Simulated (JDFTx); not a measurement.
**Band-structure run, with input and output: Zr**

- system: Zr (Im-3m, 1 atom in the cell)
- method: Kohn-Sham DFT of a periodic cell, PBE, spin-orbit coupling, PseudoDojo-FR-PBE-0.4-standard, no spin polarisation (JDFTx 1.7.0 (patched build))

The structure derives from an entry of the Crystallography Open Database.

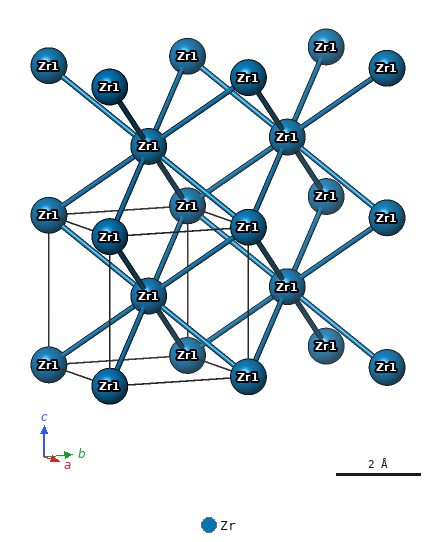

The structure as given in the input (ball-and-stick view of the cell 2 times as large as that of the calculation, set on its symmetry axes, repeated 1 × 2 × 2, seen slightly off an axis; atoms are numbered from 1 in the order of the input). Near neighbours in the crystal (not all of them lie inside the picture): Zr has 8 Zr at 3.14 Å.

Key numbers:

| quantity | value |
| --- | --- |
| outcome | converged |
| space group (tolerance 0.01 Å) | Im-3m (229) |
| electrons treated | 12 |
| Fermi energy of the self-consistent step | 13.584 eV |
| gap on the band path | 0.00 eV |
| hardware | 1 thread of Arm Neoverse V1, 24 GiB of memory available, shared host |
| wall time | 19 s |
| peak memory | 0.1 GiB |

The input:
```
lattice \
   -3.4204042856     3.4204042856     3.4204042856 \
    3.4204042856    -3.4204042856     3.4204042856 \
    3.4204042856     3.4204042856    -3.4204042856
coords-type Lattice
ion Zr     0.0000000000     0.0000000000     0.0000000000 1

ion-species pseudo/Zr.upf
elec-cutoff 33
elec-ex-corr gga-PBE
elec-smearing Fermi 0.0018374661
elec-n-bands 23
spintype spin-orbit
electronic-minimize nIterations 30 energyDiffThreshold 1e-06
davidson-band-ratio 1.3
forces-output-coords Cartesian
include path.kpoints
symmetries none
fix-electron-density run.$VAR

dump-name bands.$VAR
dump End Ecomponents EigStats BandEigs Kpoints Forces
```

File path.kpoints:
```
kpoint +0.0000000000 +0.0000000000 +0.0000000000 0.020000000000
kpoint +0.0500000000 -0.0500000000 +0.0500000000 0.020000000000
kpoint +0.1000000000 -0.1000000000 +0.1000000000 0.020000000000
kpoint +0.1500000000 -0.1500000000 +0.1500000000 0.020000000000
kpoint +0.2000000000 -0.2000000000 +0.2000000000 0.020000000000
kpoint +0.2500000000 -0.2500000000 +0.2500000000 0.020000000000
kpoint +0.3000000000 -0.3000000000 +0.3000000000 0.020000000000
kpoint +0.3500000000 -0.3500000000 +0.3500000000 0.020000000000
kpoint +0.4000000000 -0.4000000000 +0.4000000000 0.020000000000
kpoint +0.4500000000 -0.4500000000 +0.4500000000 0.020000000000
kpoint +0.5000000000 -0.5000000000 +0.5000000000 0.020000000000
kpoint +0.4285714286 -0.4285714286 +0.5000000000 0.020000000000
kpoint +0.3571428571 -0.3571428571 +0.5000000000 0.020000000000
kpoint +0.2857142857 -0.2857142857 +0.5000000000 0.020000000000
kpoint +0.2142857143 -0.2142857143 +0.5000000000 0.020000000000
kpoint +0.1428571429 -0.1428571429 +0.5000000000 0.020000000000
kpoint +0.0714285714 -0.0714285714 +0.5000000000 0.020000000000
kpoint +0.0000000000 +0.0000000000 +0.5000000000 0.020000000000
kpoint +0.0000000000 +0.0000000000 +0.4285714286 0.020000000000
kpoint +0.0000000000 +0.0000000000 +0.3571428571 0.020000000000
kpoint +0.0000000000 +0.0000000000 +0.2857142857 0.020000000000
kpoint +0.0000000000 +0.0000000000 +0.2142857143 0.020000000000
kpoint +0.0000000000 +0.0000000000 +0.1428571429 0.020000000000
kpoint +0.0000000000 +0.0000000000 +0.0714285714 0.020000000000
kpoint +0.0000000000 +0.0000000000 +0.0000000000 0.020000000000
kpoint +0.0277777778 +0.0277777778 +0.0277777778 0.020000000000
kpoint +0.0555555556 +0.0555555556 +0.0555555556 0.020000000000
kpoint +0.0833333333 +0.0833333333 +0.0833333333 0.020000000000
kpoint +0.1111111111 +0.1111111111 +0.1111111111 0.020000000000
kpoint +0.1388888889 +0.1388888889 +0.1388888889 0.020000000000
kpoint +0.1666666667 +0.1666666667 +0.1666666667 0.020000000000
kpoint +0.1944444444 +0.1944444444 +0.1944444444 0.020000000000
kpoint +0.2222222222 +0.2222222222 +0.2222222222 0.020000000000
kpoint +0.2500000000 +0.2500000000 +0.2500000000 0.020000000000
kpoint +0.2750000000 +0.1750000000 +0.2750000000 0.020000000000
kpoint +0.3000000000 +0.1000000000 +0.3000000000 0.020000000000
kpoint +0.3250000000 +0.0250000000 +0.3250000000 0.020000000000
kpoint +0.3500000000 -0.0500000000 +0.3500000000 0.020000000000
kpoint +0.3750000000 -0.1250000000 +0.3750000000 0.020000000000
kpoint +0.4000000000 -0.2000000000 +0.4000000000 0.020000000000
kpoint +0.4250000000 -0.2750000000 +0.4250000000 0.020000000000
kpoint +0.4500000000 -0.3500000000 +0.4500000000 0.020000000000
kpoint +0.4750000000 -0.4250000000 +0.4750000000 0.020000000000
kpoint +0.5000000000 -0.5000000000 +0.5000000000 0.020000000000
kpoint +0.2500000000 +0.2500000000 +0.2500000000 0.020000000000
kpoint +0.2000000000 +0.2000000000 +0.3000000000 0.020000000000
kpoint +0.1500000000 +0.1500000000 +0.3500000000 0.020000000000
kpoint +0.1000000000 +0.1000000000 +0.4000000000 0.020000000000
kpoint +0.0500000000 +0.0500000000 +0.4500000000 0.020000000000
kpoint +0.0000000000 +0.0000000000 +0.5000000000 0.020000000000
```

Command:
```bash
jdftx -c 1 -i bands.in -o bands.out
```

Log:
```
*************** JDFTx 1.7.0 (patched build) ***************

Input parsed successfully to the following command list (including defaults):
[... the input with its defaults ...]

---------- Initializing the Grid ----------
R =
[      -3.4204       3.4204       3.4204  ]
[       3.4204      -3.4204       3.4204  ]
[       3.4204       3.4204      -3.4204  ]
unit cell volume = 160.064
G =
[ -2.00397e-17   0.918486   0.918486  ]
[   0.918486 -2.00397e-17   0.918486  ]
[   0.918486   0.918486 -2.00397e-17  ]
Minimum fftbox size, Smin = [  32  32  32  ]
Chosen fftbox size, S = [  32  32  32  ]

---------- Exchange Correlation functional ----------
Initalized PBE GGA exchange.
Initalized PBE GGA correlation.

---------- Setting up pseudopotentials ----------
Width of ionic core gaussian charges (only for fluid interactions / plotting) set to 0

Reading pseudopotential file 'pseudo/Zr.upf':
  'Zr' pseudopotential, 'PBE' functional
  Generated using ONCVPSP code by D. R. Hamann
  12 valence electrons, 6 orbitals, 10 projectors, 1001 radial grid points, with lMax = 2
    4S    l: 0   occupation:  2.0   eigenvalue: -2.002121
    4P    l: 1   occupation:  4.0   eigenvalue: -1.171746
    4P    l: 1   occupation:  2.0   eigenvalue: -1.236923
    4D    l: 2   occupation:  1.2   eigenvalue: -0.130396
    4D    l: 2   occupation:  0.8   eigenvalue: -0.135134
    5S    l: 0   occupation:  2.0   eigenvalue: -0.163131
  Core radius for overlap checks: 1.48 bohrs.

Initialized 1 species with 1 total atoms.

Folded 50 k-points by 1x1x1 to 50 k-points.

---------- Setting up k-points, bands, fillings ----------
No reducable k-points.
Computing the number of bands and number of electrons
Calculating initial fillings.
nElectrons:  12.000000   nBands: 23   nStates: 50

----- Setting up reduced wavefunction bases (one per k-point) -----
average nbasis = 1450.920 , ideal nbasis = 1449.296

---------- Setting up ewald sum ----------
Optimum gaussian width for ewald sums = 2.135627 bohr.
Real space sum over 2197 unit cells with max indices [  6  6  6  ]
Reciprocal space sum over 2197 terms with max indices [  6  6  6  ]

---------- Allocating electronic variables ----------
Reading n from file 'run.n' ... done
Initializing wave functions:  linear combination of atomic orbitals
Note: number of bands (23) exceeds available atomic orbitals (20)

----------- Band structure minimization -------------
Minimization will be done independently for each quantum number.

---- Minimization of quantum number:     0  [ +0.0000000 +0.0000000 +0.0000000 ]  0.020000000 ----
BandDavidson: Iter:   0  Eband: +0.094265908954150
BandDavidson: Iter:   1  Eband: +0.080207605731231  dEband: -1.405830e-02
BandDavidson: Iter:   2  Eband: +0.077547203555505  dEband: -2.660402e-03
BandDavidson: Iter:   3  Eband: +0.077443232218048  dEband: -1.039713e-04
[... 546 lines of inner loops ...]
BandDavidson: Iter:   5  Eband: +0.080722595154944  dEband: -3.015929e-06
BandDavidson: Iter:   6  Eband: +0.080721917781272  dEband: -6.773737e-07
BandDavidson: Converged (dEband<1.000000e-06)
	FillingsUpdate:  mu: +0.498707711  nElectrons: 12.000000
WARNING: these k-points are no uniform mesh, so that mu and the fillings of partly filled bands are only those of these points: take mu from the calculation that made the density or potential.

Dumping 'bands.eigStats' ...
	eMin: -1.284935 at state 24 ( [ +0.000000 +0.000000 +0.000000 ] spin 0 )
	HOMO: +0.495679 at state 28 ( [ +0.111111 +0.111111 +0.111111 ] spin 0 )
	mu  : +0.498708
	LUMO: +0.499124 at state 15 ( [ +0.142857 -0.142857 +0.500000 ] spin 0 )
	eMax: +1.055704 at state 5 ( [ +0.250000 -0.250000 +0.250000 ] spin 0 )
	HOMO-LUMO gap: +0.003444
	Optical gap  : +0.015162 at state 20 ( [ +0.000000 +0.000000 +0.285714 ] spin 0 )
Done!
```
